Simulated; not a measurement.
# K₂NiF₆: what the electrons do

Space group Fm-3m; computed without spin polarisation. The cell comes from a database of computed structures, not from a measurement.

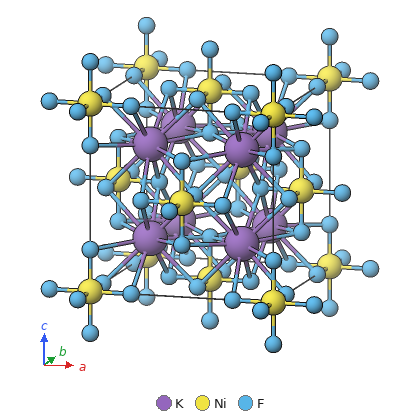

The conventional cell.

Input file:

```
crystal:
  lattice:
    - [0.0, 4.0012946835, 4.0012946835]
    - [4.0012946835, 0.0, 4.0012946835]
    - [4.0012946835, 4.0012946835, 0.0]
  atoms:
    - { symbol: K, position: [0.25, 0.25, 0.25] }
    - { symbol: K, position: [0.75, 0.75, 0.75] }
    - { symbol: Ni, position: [0.0, 0.0, 0.0] }
    - { symbol: F, position: [0.77717987, 0.22282013, 0.77717987] }
    - { symbol: F, position: [0.22282013, 0.22282013, 0.77717987] }
    - { symbol: F, position: [0.77717987, 0.77717987, 0.22282013] }
    - { symbol: F, position: [0.22282013, 0.77717987, 0.22282013] }
    - { symbol: F, position: [0.22282013, 0.77717987, 0.77717987] }
    - { symbol: F, position: [0.77717987, 0.22282013, 0.22282013] }
basis:
  ecutwfc: 500
  fft_grid_basis: typed
kpoints:
  mp_grid: { grid: [6, 6, 6] }
hamiltonian:
  xc: r2scan
  pseudopotentials: { kind: paw }
scf:
  occupations: { method: gaussian, width: 0.05 }
output:
  forces: true
  stress: true
  eigenvalues: true
  bader: true
  write_density: true
  volumetric_format: npy
  elf: true
```

Command:

```sh
dft run input.yaml --threads 2 --pin off --max-ram 4096MiB --backend cpu --events-out ev --progress --plain --runs-dir out
```

The picture shows the conventional cell (a = 8.00 Å, b = 8.00 Å, c = 8.00 Å, α = 90.00°, β = 90.00°, γ = 90.00°).

The calculation used an electronic-structure code, DFT r2SCAN, scalar-relativistic, plane waves, PAW.

Core electrons are frozen (PAW), so the maps are meaningful between the atoms, not at the nuclei.

Part 1: Bonding charge

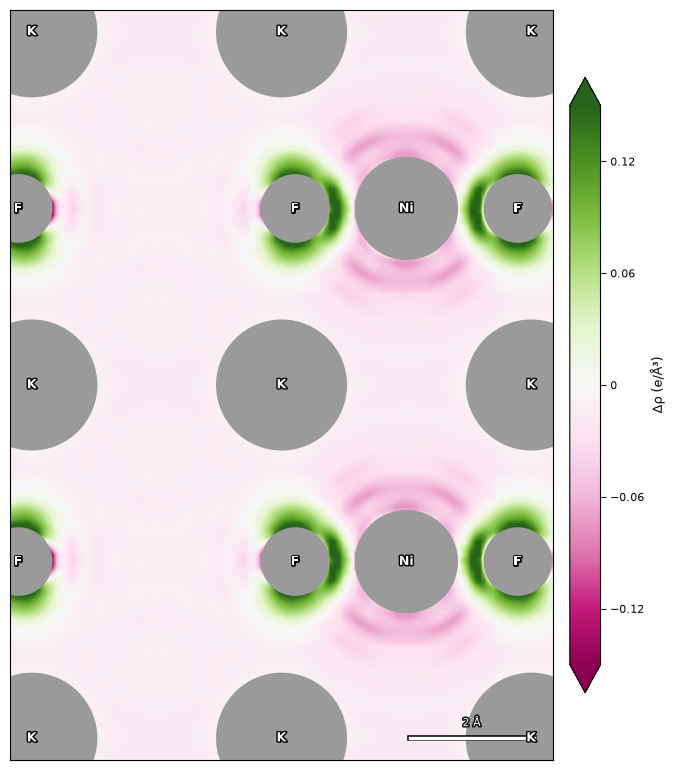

Deformation density (self-consistent density less superposed neutral spherical atoms): a map on the (011) plane of the conventional cell, with grey discs over the atomic cores. Cores are masked to 1.0 Å (K), 0.8 Å (Ni) and 0.6 Å (F).

Read the map: where is density gained and where lost?

F–Ni (1.78 Å): Δρ is +0.05 e/Å³ at the midpoint (close to a masked core, so read it with care). F–K (2.84 Å): Δρ is −0.012 e/Å³ at the midpoint, so little or no bond charge builds up halfway. K–Ni (3.47 Å): Δρ is −0.03 e/Å³ at the midpoint. Over the whole cell, outside the masked cores, the largest gain lies at the edge of the masked core of F, and the largest loss, 0.07 e/Å³, lies 1.2 Å from a nickel nucleus and 1.4 Å from a fluorine one. In all about 0.22 e an atom is rearranged against the free atoms. Bader charges: K +0.91, Ni +1.85 and F −0.61 e.

Part 2: Change of volume

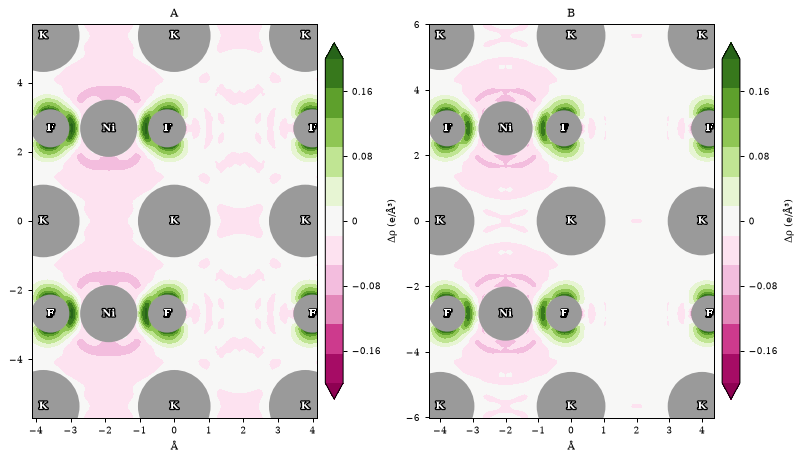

K₂NiF₆: deformation density on the (110) plane of the conventional cell at two volumes, with the same fractional coordinates and one colour scale. Grey discs cover the cores.

How do the two volumes compare, and how does the bonding charge respond?

B is the larger cell: A has 85 % of the volume of B.
From B to A, F–K goes from 2.84 to 2.69 Å, and Δρ at its midpoint from −0.012 to −0.013 e/Å³.
The pressure is 0 GPa in B and 18 GPa in A.
Bader charges in B: K +0.91, Ni +1.85 and F −0.61 e; in A: K +0.90, Ni +1.91 and F −0.62 e.
The rearranged charge is 0.22 e an atom in B and 0.21 e in A.
The scaled cell isn't relaxed: forces reach 2.5 eV/Å.

Part 3: Doping

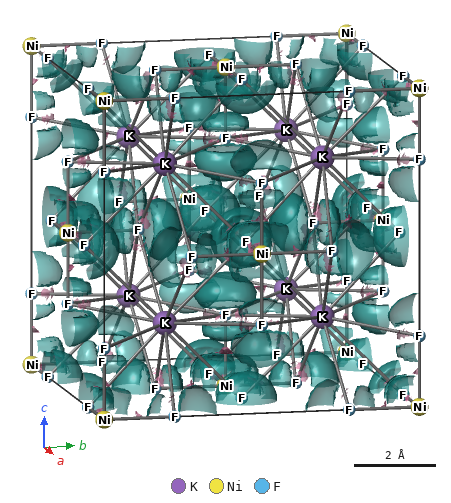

Where the extra electron sits when 1 electron is added to the 9-atom cell of the calculation (uniform compensating background, atoms fixed); the change of density for each carrier, counted positive where the carrier is: teal surfaces at +0.015 and pink ones at −0.015 1/Å³, in the conventional cell seen slightly off an axis (the regions close to the nuclei are left out). Cores are masked to 1.0 Å (K), 0.8 Å (Ni) and 0.6 Å (F).

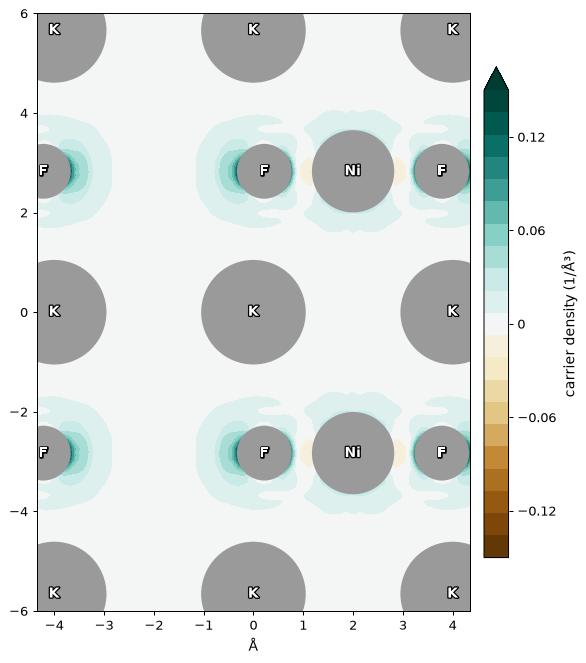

Second picture: a map on the (110) plane of the conventional cell, with grey discs over the atomic cores.

Describe the change of density.

Summed over atomic cells sized by the Bader volumes, the added electron divides as F about 75 %, Ni about 15 % and K about 10 %; the most favoured element is Ni, which fills less than 10 % of the volume.
Over the whole cell, outside the cores, it is densest at the edge of the masked core of F.
Screening moves a further 0.1 e the other way for each carrier.
These are shares of the net change, screening included; the states that take the carrier can be more concentrated.
This is very heavy doping, far beyond the dilute limit.

Part 4: Putting it together

The two pressures give a mean stiffness −ΔP/Δln V of about 115 GPa over this range, with the atoms held at their fractional positions.

Run times: 53 s (base cell), 51 s (scaled cell) and 57 s (electron), on 2 threads of Arm Neoverse N1, on a shared host.
